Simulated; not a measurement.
# Ti₃Sn: what the electrons do

Space group P6_3/mmc. The cell comes from a database of computed structures, not from a measurement.

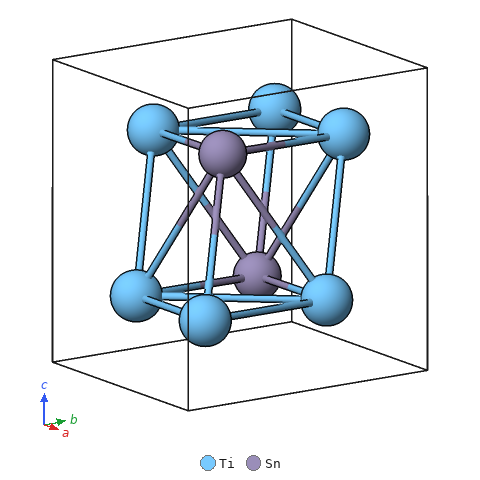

The conventional cell.

Input

```
crystal:
  lattice:
    - [5.912182085, 0.0, 0.0]
    - [-2.9560910425, 5.1200998774, 0.0]
    - [0.0, 0.0, 4.756222]
  atoms:
    - { symbol: Ti, position: [0.164251, 0.328502, 0.75] }
    - { symbol: Ti, position: [0.671498, 0.835749, 0.75] }
    - { symbol: Ti, position: [0.164251, 0.835749, 0.75] }
    - { symbol: Ti, position: [0.835749, 0.671498, 0.25] }
    - { symbol: Ti, position: [0.328502, 0.164251, 0.25] }
    - { symbol: Ti, position: [0.835749, 0.164251, 0.25] }
    - { symbol: Sn, position: [0.66666667, 0.33333333, 0.75] }
    - { symbol: Sn, position: [0.33333333, 0.66666667, 0.25] }
basis:
  ecutwfc: 500
  fft_grid_basis: typed
kpoints:
  mp_grid: { grid: [9, 9, 8] }
hamiltonian:
  xc: pbe
  pseudopotentials: { kind: paw }
scf:
  occupations: { method: gaussian, width: 0.05 }
output:
  forces: true
  stress: true
  eigenvalues: true
  bader: true
  write_density: true
  volumetric_format: npy
  elf: true
```

Command:

```sh
dft run input.yaml --threads 2 --pin off --max-ram 4096MiB --backend cpu --events-out ev --progress --plain --runs-dir out
```

The picture shows the conventional cell (a = 5.91 Å, b = 5.91 Å, c = 4.76 Å, α = 90.00°, β = 90.00°, γ = 120.00°).

Theory: DFT PBE, scalar-relativistic, plane waves, PAW.

Core electrons are frozen (PAW), so the maps are meaningful between the atoms, not at the nuclei.

Part 1: Bonding charge

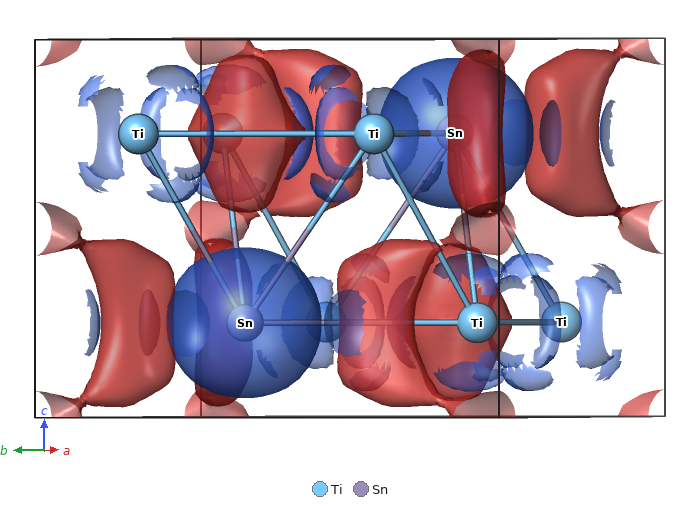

*Deformation density (self-consistent density less superposed neutral spherical atoms): red surfaces at +0.03 and blue ones at −0.03 e/Å³, in the conventional cell seen at an oblique angle (the regions close to the nuclei are left out). Cores are masked to 1.0 Å (Ti) and 0.9 Å (Sn).*

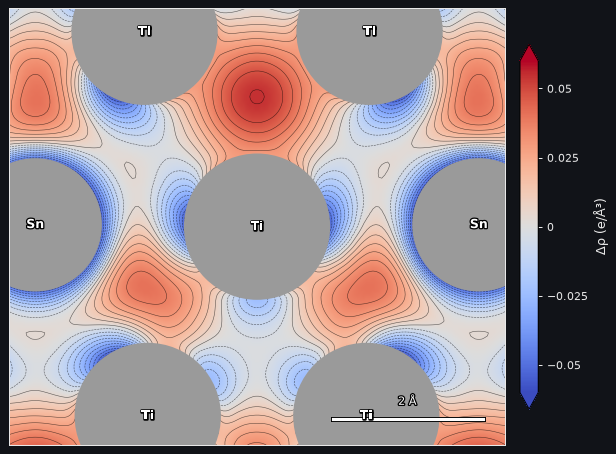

The same field as a map on the (001) plane of the conventional cell, with grey discs over the atomic cores.

Describe the bonding charge.

Ti–Ti (2.91 Å): Δρ is +0.015 e/Å³ at the midpoint.
Sn–Ti (2.94 Å): Δρ is +0.008 e/Å³ at the midpoint.
Over the whole cell, outside the masked cores, the largest gain, 0.05 e/Å³, lies 1.7 Å from a titanium nucleus and 2.3 Å from a tin one, and the largest loss lies at the edge of the masked core of Sn.
The rearranged charge, half the integral of |Δρ|, is about 0.18 e an atom.

Part 2: States by energy

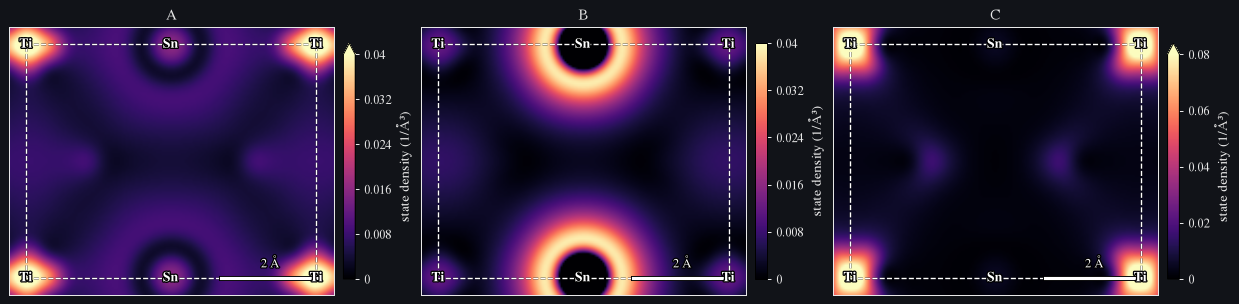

Ti₃Sn: densities of the states in three energy windows, on the (100) plane of the conventional cell.

The windows, about the Fermi level, are −9.6 to −7.4 eV, −3.5 to −1.8 eV and −0.25 to +0.25 eV. Which panel shows which?

Panel A: −3.5 to −1.8 eV, the middle third of the occupied valence band, mainly Ti 3d (50 %), Sn 5p (35 %) and Ti 4s (10 %).
Panel B: −9.6 to −7.4 eV, a separate group of bands, mainly Sn 5s (60 %), Ti 4s (25 %) and Ti 3d (10 %).
Panel C: −0.25 to +0.25 eV, the states at the Fermi level, mainly Ti 3d (95 %).
The characters are Löwdin shares on a minimal set of atomic orbitals. At the bottom of an sp band the diffuse p orbitals of such a set take a share of s-like charge between the atoms, so the p share there is overstated.

Part 3: Another level of theory

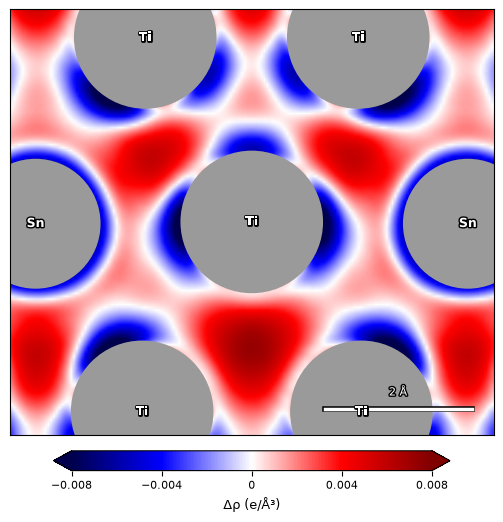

Ti₃Sn: difference of two self-consistent densities at the same geometry, ρ(r2SCAN) − ρ(PBE), on the (001) plane of the conventional cell. Grey discs cover the cores, where the PAW densities can't be compared. Cores are masked to 1.0 Å (Ti) and 0.9 Å (Sn).

Both runs: unnamed code, scalar-relativistic, plane waves and PAW, same cutoff, k-points and PAW files (made with PBE).

What differs between the two levels of theory?

Against PBE, and outside the masked cores, the largest gain, 0.007 e/Å³, lies 1.7 Å from a titanium nucleus and 2.3 Å from a tin one, and the largest loss lies at the edge of the masked core of Ti.
- Bader charges are Ti +0.51 and Sn −1.53 e with PBE and Ti +0.57 and Sn −1.72 e with r2SCAN. Among metals such charges hang on how the charge between the atoms is shared out.
- At this volume the pressure is 0 GPa with PBE and −1 GPa with r2SCAN.

Run times: 71 s (base cell), 56 s (state densities) and 86 s (r2SCAN), on 2 threads of Intel(R) Xeon(R) Processor @ 2.70GHz, on a shared host.
